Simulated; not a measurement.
Take the following structure.

```
Mn Rh
1.0
     2.77893    0.00000    0.00000
     0.00000    2.77893    0.00000
     0.00000    0.00000    3.56000
Mn Rh
1 1
Direct
  0.00000 0.00000 0.00000
  0.50000 0.50000 0.50000
```

What crystal do these data define?

Its composition is MnRh. It belongs to space group P4/mmm (No. 123) and has a primitive tetragonal lattice. The arrangement is known as CuAu (L1₀) type. Atoms per cell: 2 (1 Mn, 1 Rh). The Mn atoms are each bonded to eight Rh and four Mn in a cuboctahedral arrangement (2.65 Å to Rh, 2.78 Å to Mn). Rh sits among eight Mn and four Rh in a cuboctahedral arrangement (2.65 Å to Mn, 2.78 Å to Rh). The bonds build a three-dimensional framework.

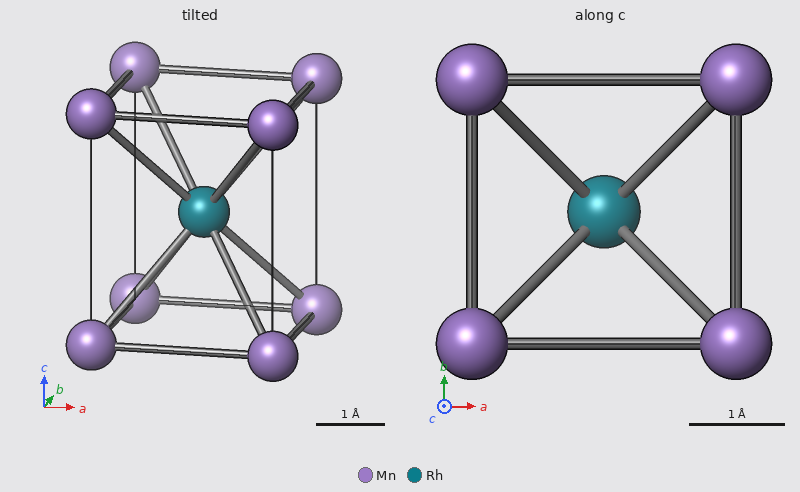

The figure gives a ball-and-stick picture of the atoms, viewed slightly off an axis and along the c axis. The conventional unit cell is outlined; an atom on or near a face, edge or corner is repeated at each equivalent position. Colours: manganese light purple, rhodium blue.

Provenance: a structure as deposited in the Crystallography Open Database. Earlier steps of the study may have refined or changed the cell and positions. It went into a calculation with the program.

Timing: a run of the PBE single point behind this (4 atoms in its input) took 34 s of wall time on one thread of Arm Neoverse V2, with a peak memory of 0.7 GiB. Launch command: `dft run input.yaml --threads 1 --pin off --max-ram 2560MiB --backend cpu --events-out ev --progress --plain --runs-dir out`. The host was shared with other jobs. The program was a development build.
